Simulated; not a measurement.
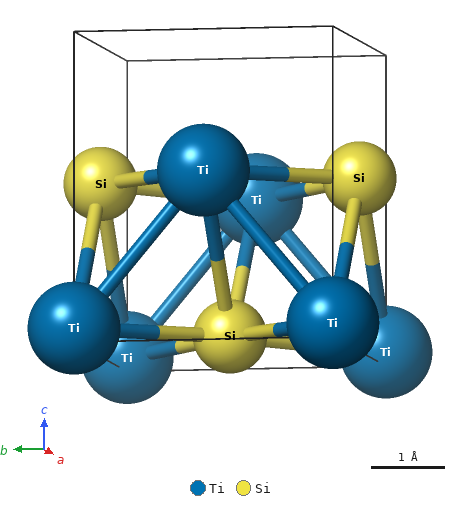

This is a symmetric starting cell of TiSi. A ball-and-stick model of the conventional cell (2 times the calculation's cell), seen from a free direction. Lengths and directions refer to the drawn axes.

Level of theory: DFT r2SCAN, scalar-relativistic, plane waves, PAW. (plane-wave cutoff 500 eV; k-point mesh 12 × 16 × 16; occupations gaussian; smearing width 0.1 eV; no spin polarisation)

Change: All lengths are scaled by −2.7 % (volume −7.9 %), the atoms keeping their fractional coordinates. No relaxation follows. The starting cell wasn't computed here and needn't be at equilibrium, so the pressure needn't be due to the change alone.

### What does the calculation give for the changed structure?

The pressure is 11.0 GPa (not all of it need come from the change, since the unchanged cell can be under pressure at this level too). The principal stresses (compression positive) are 13.9 GPa along a, 12.6 GPa along b, 6.5 GPa along c. The largest forces, 0.076 eV/Å, act on Ti and Si; on the Ti atom it points along +c. Some distances before and after: Si–Ti 2.899 → 2.821 Å, Si–Ti 2.823 → 2.747 Å, Ti–Ti 2.800 → 2.725 Å, Si–Ti 2.622 → 2.551 Å. The space group stays Amm2 (No. 38).

Drawn alike, the variant:

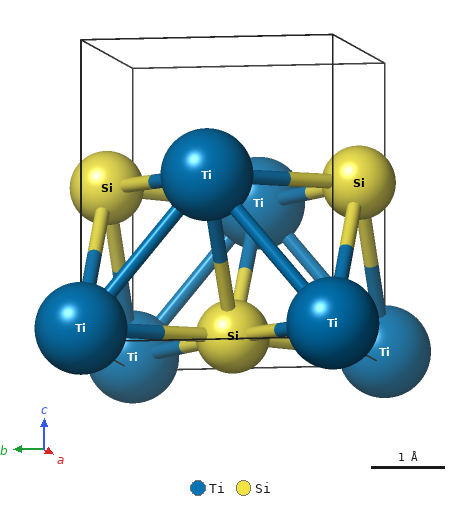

Run time: the r2SCAN single point behind this (2 atoms in its input) took 85 s of wall time on one thread (processor not recorded). The command was `dft run input.yaml --threads 1 --pin off --max-ram 1331MiB --backend cpu --events-out ev --progress --plain --runs-dir out`. The program was a development build.
